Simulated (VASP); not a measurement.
## Ti: one change and its effect

System: Ti (Im-3m, 1 atom in the cell).
Method of run 1: Kohn-Sham DFT of a periodic cell, PBEsol, VASP PAW PBE potentials, recommended, no spin polarisation (VASP 6.6.1).

The structure derives from an entry of the Crystallography Open Database. 

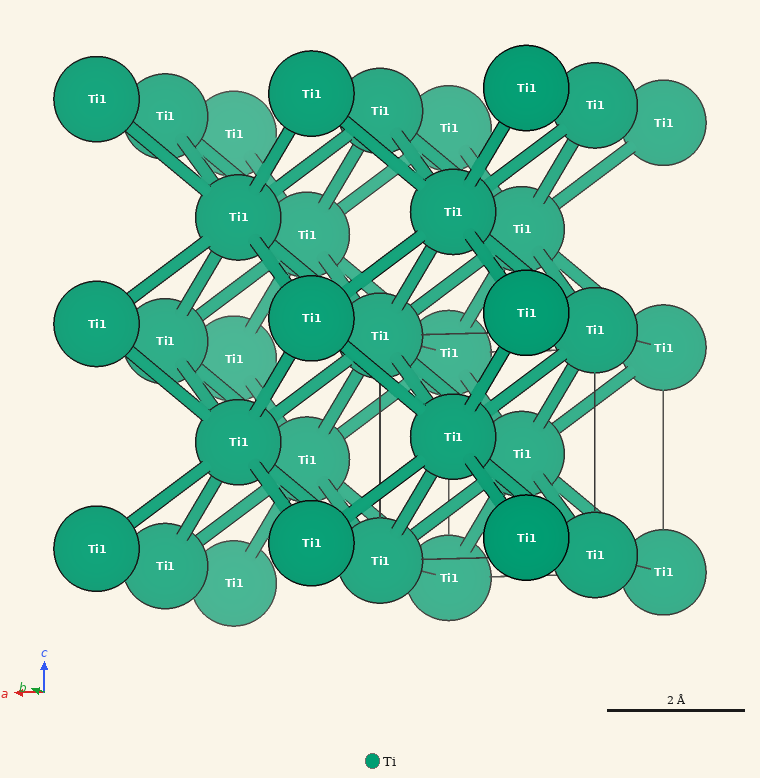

The structure as given in the input (ball-and-stick view of the cell 2 times as large as that of the calculation, set on its symmetry axes, repeated 2 × 2 × 2, seen at an oblique angle; atoms are numbered from 1 in the order of the input).

## INCAR, run 1
```
  PREC = Accurate
  ENCUT = 600
  EDIFF = 1E-7
  ISMEAR = 0
  SIGMA = 0.1
  LREAL = False
  LASPH = True
  NELM = 80
  ALGO = Normal
  ISIF = 3
  LWAVE = False
  LCHARG = False
  GGA = PS
  IBRION = 2
  NSW = 90
  EDIFFG = -0.005
```

## KPOINTS, run 1
```
Automatic mesh
0
Gamma
  18 18 18
```

## POSCAR, run 1
```
Ti
1.0
   -1.6532500000      1.6532500000      1.6532500000
    1.6532500000     -1.6532500000      1.6532500000
    1.6532500000      1.6532500000     -1.6532500000
Ti
1
Direct
    0.0000000000      0.0000000000      0.0000000000
```

Launched with:
```bash
cat potpaw_PBE.64/Ti_sv/POTCAR > POTCAR
mpirun -np 1 vasp_std > vasp.out
```

Hardware: 1 thread of Intel Xeon (Granite Rapids), 64 GiB of memory available, shared host.

## OSZICAR and lines of OUTCAR (run 1)
```
N       E                     dE             d eps       ncg     rms          rms(c)
DAV:   1     0.823309909299E+02    0.82331E+02   -0.74539E+03  3900   0.158E+03
DAV:   2    -0.484565049806E+01   -0.87177E+02   -0.85810E+02  4008   0.329E+02
DAV:   3    -0.929905123714E+01   -0.44534E+01   -0.43903E+01  5342   0.769E+01
DAV:   4    -0.945456872516E+01   -0.15552E+00   -0.15510E+00  4684   0.118E+01
DAV:   5    -0.945831281199E+01   -0.37441E-02   -0.37436E-02  5002   0.159E+00    0.840E+00
DAV:   6    -0.819352235707E+01    0.12648E+01   -0.48875E+00  3970   0.292E+01    0.198E+00
DAV:   7    -0.818833413508E+01    0.51882E-02   -0.76285E-02  4248   0.292E+00    0.121E+00
[...]
DAV:   2    -0.821960372513E+01    0.61835E+00   -0.24876E+00  4310   0.218E+01    0.128E+00
DAV:   3    -0.821191385169E+01    0.76899E-02   -0.20133E-01  5218   0.344E+00    0.439E-01
DAV:   4    -0.822695878904E+01   -0.15045E-01   -0.28469E-02  5668   0.107E+00    0.355E-01
DAV:   5    -0.824057506157E+01   -0.13616E-01   -0.27950E-02  5590   0.911E-01    0.174E-01
DAV:   6    -0.824130937172E+01   -0.73431E-03   -0.13408E-03  4296   0.312E-01    0.836E-02
DAV:   7    -0.824161172490E+01   -0.30235E-03   -0.93216E-04  5110   0.293E-01    0.461E-02
DAV:   8    -0.824161272546E+01   -0.10006E-05   -0.75495E-05  4022   0.942E-02    0.345E-03
DAV:   9    -0.824161266653E+01    0.58925E-07   -0.13780E-06  4108   0.113E-02    0.439E-04
DAV:  10    -0.824161262692E+01    0.39611E-07   -0.47476E-07  4968   0.386E-03
   3 F= -.82416126E+01 E0= -.82361115E+01  d E =-.464178E-01
[... from OUTCAR:]
  free energy    TOTEN  =        -8.24161263 eV
  energy without entropy =       -8.23061045  energy(sigma->0) =       -8.23611154
 E-fermi :   8.4952     XC(G=0): -11.8785     alpha+bet :-17.0249
  free  energy   TOTEN  =        -8.2416126269 eV
  energy  without entropy=       -8.2306104473  energy(sigma->0) =       -8.23611154
```

Run 2 used a changed input.

## The two runs side by side

| quantity | run 1 | run 2 |
| --- | --- | --- |
| outcome | converged | converged |
| free energy per atom (eV) | −8.2416 | −8.2280 |
| energy per atom, smearing taken to zero (eV) | −8.2361 | −8.2225 |
| gap on the mesh (eV) | 0.00 | 0.00 |
| pressure (GPa) | −0.02 | −0.03 |
| volume per atom (Å³) | 16.50 | 16.48 |
| largest force (eV/Å) | 0.000 | 0.000 |
| SCF iterations | 35 | 41 |
| irreducible k-points | 195 | 195 |

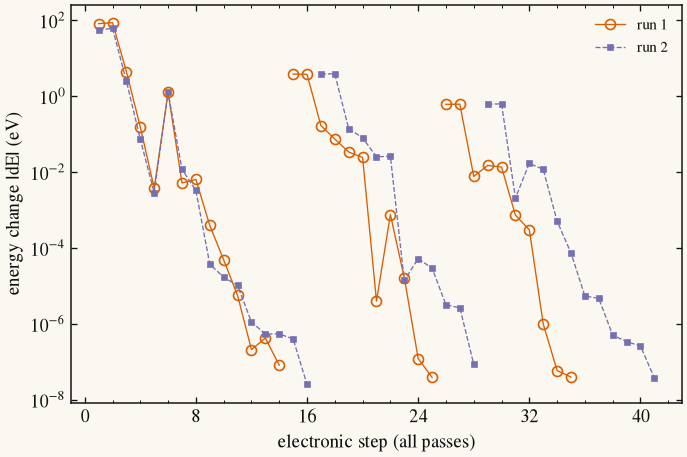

Convergence of the two runs: energy change |dE| against the electronic step. A break in a curve parts two SCF passes. Run 1 takes 35 steps in all, and run 2 takes 41.

What was changed in the input?

The change (lines with − go, lines with + come):
```diff
-  ENCUT = 600
+  ENCUT = 300
```

The free energy of run 2 is 13.7 meV per atom higher, which measures how much it depends on this numerical setting. More plane waves can only lower the energy of a fixed Hamiltonian, so the higher cutoff gives the lower value. The SCF takes 41 iterations over all geometry steps against 35. On the same kind of shared host run 2 took about 0.36 times as long.

## OSZICAR and lines of OUTCAR (run 2)
```
N       E                     dE             d eps       ncg     rms          rms(c)
DAV:   1     0.552723414525E+02    0.55272E+02   -0.52157E+03  3948   0.102E+03
DAV:   2    -0.686240090272E+01   -0.62135E+02   -0.61098E+02  4038   0.258E+02
DAV:   3    -0.937873369018E+01   -0.25163E+01   -0.24809E+01  4782   0.572E+01
DAV:   4    -0.945237892050E+01   -0.73645E-01   -0.73523E-01  4580   0.849E+00
DAV:   5    -0.945526154834E+01   -0.28826E-02   -0.28823E-02  4898   0.126E+00    0.832E+00
DAV:   6    -0.818948426622E+01    0.12658E+01   -0.47979E+00  3978   0.285E+01    0.195E+00
DAV:   7    -0.817762741724E+01    0.11857E-01   -0.65464E-02  4236   0.250E+00    0.117E+00
[...]
DAV:   5    -0.822736624940E+01   -0.11825E-01   -0.22351E-02  5902   0.692E-01    0.162E-01
DAV:   6    -0.822787571518E+01   -0.50947E-03   -0.51903E-04  4274   0.261E-01    0.292E-02
DAV:   7    -0.822794926333E+01   -0.73548E-04   -0.18798E-05  4498   0.448E-02    0.139E-02
DAV:   8    -0.822795468625E+01   -0.54229E-05   -0.10265E-05  5278   0.239E-02    0.111E-03
DAV:   9    -0.822795940584E+01   -0.47196E-05   -0.44002E-07  3980   0.458E-03    0.903E-04
DAV:  10    -0.822795990792E+01   -0.50208E-06   -0.77159E-08  2700   0.187E-03    0.131E-04
DAV:  11    -0.822796024925E+01   -0.34133E-06   -0.23063E-08  1950   0.913E-04    0.675E-05
DAV:  12    -0.822796051035E+01   -0.26110E-06   -0.78968E-09  1950   0.671E-04    0.105E-04
DAV:  13    -0.822796054798E+01   -0.37631E-07   -0.19152E-09  1950   0.306E-04
   3 F= -.82279605E+01 E0= -.82224675E+01  d E =-.470229E-01
[... from OUTCAR:]
  free energy    TOTEN  =        -8.22796055 eV
  energy without entropy =       -8.21697448  energy(sigma->0) =       -8.22246751
 E-fermi :   8.5252     XC(G=0): -11.8882     alpha+bet :-17.0437
  free  energy   TOTEN  =        -8.2279605480 eV
  energy  without entropy=       -8.2169744761  energy(sigma->0) =       -8.22246751
```

For both runs: The volume changed by more than 5 % on the plane waves of the start, so the result carries a basis error; a second relaxation from the end is advised.

Cost: of two timed runs behind this (PBEsol cell relaxation), the shorter needed 12 s of wall time and the longer 33 s, on one MPI rank of Intel Xeon 6975P-C (Granite Rapids). The machines were shared, so the times are rough.
